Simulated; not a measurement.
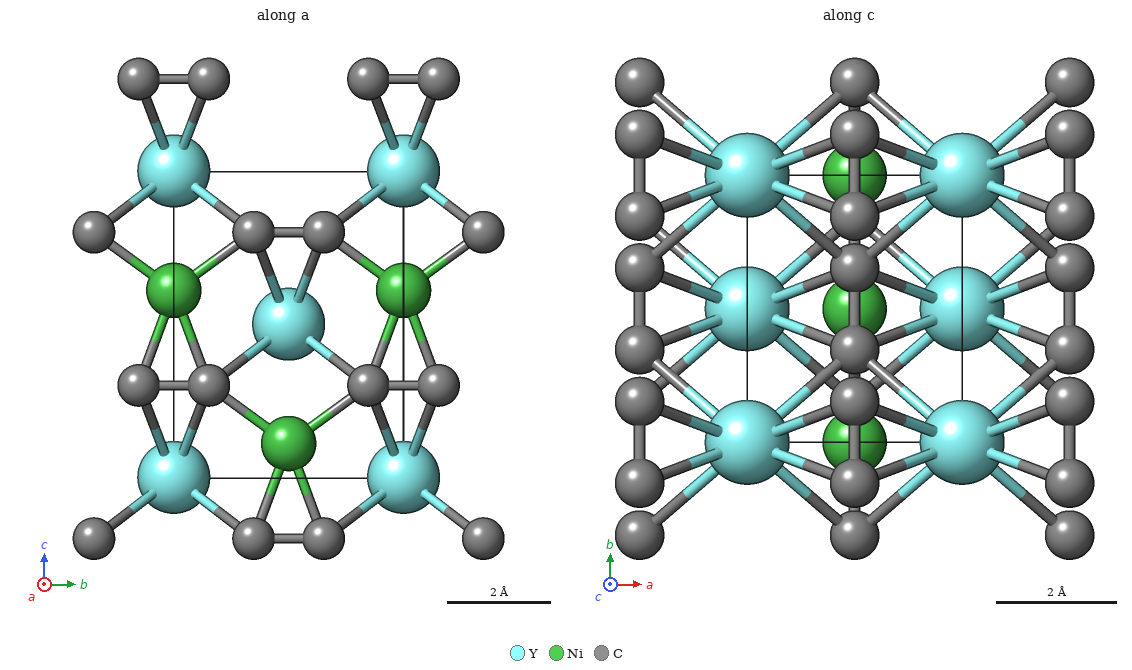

Shown here is a ball-and-stick view of the crystal, taken along the a axis and along the c axis. Thin lines show the conventional unit cell, with boundary atoms drawn in all their periodic places. A few atoms beyond the faces are included.

YNiC₂, space group Amm2 (No. 38), a = 3.61 Å, b = 4.49 Å, c = 5.98 Å, α = 90.00°, β = 90.00°, γ = 90.00°.

The calculation used DFT PBE, scalar-relativistic, plane waves, PAW, with E_cut = 420 eV, k-points about 0.15 Å⁻¹ apart, Gaussian smearing of 0.1 eV, no spin polarisation (a spin-restricted run, not always the ground state).

**What is the band gap, if any?**

A metal: bands cross the Fermi level.

**State the hydrostatic pressure.**

The computed pressure is 2.1 GPa (compressed: it would expand). The stress isn't hydrostatic: its largest component is 3.2 GPa in size.

Origin of the cell: a structure listed in the Materials Project. Earlier steps of the study may have refined or changed the cell and positions. It was run through an electronic-structure code as a DFT input.

Timing: the PBE single point behind this (4 atoms in its input) needed 38 s (wall time) on one thread of Arm Neoverse V2, with a peak memory of 0.55 GiB. The command was `dft run input.yaml --threads 1 --pin off --max-ram 2560MiB --backend cpu --events-out ev --progress --plain --runs-dir out`. The host was shared, and the program was a development build.
